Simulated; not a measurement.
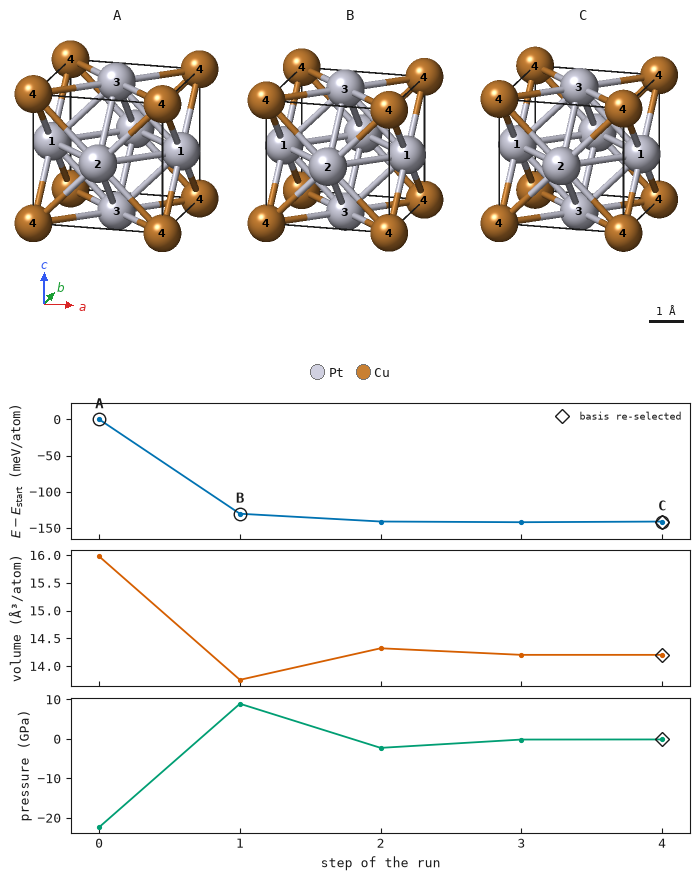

Frames of a relaxation of a crystal of CuPt3 (a generated structure, set up in Pm-3m) (coarse preliminary run), marked on the history of the run. The picture is a ball-and-stick view of the cell of the calculation, seen slightly off an axis.

Case: Pb → Cu on all its sites, cell and atoms relaxed.

The calculation used DFT PBEsol, scalar-relativistic, plane waves, PAW.

Input
```yaml
crystal:
  lattice:
    - [3.9980865429, 0.0, 0.0]
    - [0.0, 3.9980865429, 0.0]
    - [0.0, 0.0, 3.9980865429]
  atoms:
    - { symbol: Pt, position: [0.0, 0.5, 0.5] }
    - { symbol: Pt, position: [0.5, 0.0, 0.5] }
    - { symbol: Pt, position: [0.5, 0.5, 0.0] }
    - { symbol: Cu, position: [0.0, 0.0, 0.0] }
basis:
  ecutwfc: 420
kpoints:
  mp_grid: { grid: [6, 6, 6] }
hamiltonian:
  xc: pbesol
scf:
  occupations: { method: gaussian, width: 0.1 }
output:
  forces: true
  stress: true
  eigenvalues: true
relax:
  adjacent_minimum: "off"
  f_tol: 0.05
  max_steps: 60
  cell: { stress_tol: 0.5 }
```

Launched with:
```bash
dft run input.yaml --threads 1 --pin off --max-ram 2560MiB --backend cpu --events-out ev --progress --plain --runs-dir out
```

### Describe the path.

Over 3 accepted moves (4 points after the start) the energy falls by 141 meV per atom. All forces vanish by symmetry, so only the cell relaxes. Pressure: −22.35 GPa at the start and −0.13 GPa at the end. The SCF was repeated once at an unchanged geometry on a basis and grid sized afresh for the cell, which shifted the energy by 0.9 meV per atom at most. No atom moves by more than 0.005 Å relative to the cell. Cell: a = b = c 3.998 → 3.844 Å (−3.8 %). Volume −11.1 %. Among the contacts that change: Pt1–Pt2 2.827 → 2.718 Å, Pt1–Cu4 2.827 → 2.718 Å. The space group stays Pm-3m (No. 221). From step 0 to 1: volume −13.9 %, energy −130 meV per atom. From step 1 to 4: volume +3.3 %, energy −10.8 meV per atom.

| step | E − E(0), meV/atom | pressure, GPa | volume, Å³/atom | note |
| --- | --- | --- | --- | --- |
| 0 | 0.00 | -22.35 | 15.977 |  |
| 1 | -130.28 | 8.92 | 13.752 |  |
| 2 | -141.03 | -2.26 | 14.321 |  |
| 3 | -141.98 | -0.15 | 14.202 |  |
| 4 | -141.07 | -0.13 | 14.202 | same geometry, new basis |

Cost: the PBEsol cell relaxation behind this (4 atoms in its input) needed 14 s on one thread of Arm Neoverse V2, with a peak memory of 0.36 GiB. The host was shared, and the program was a development build.
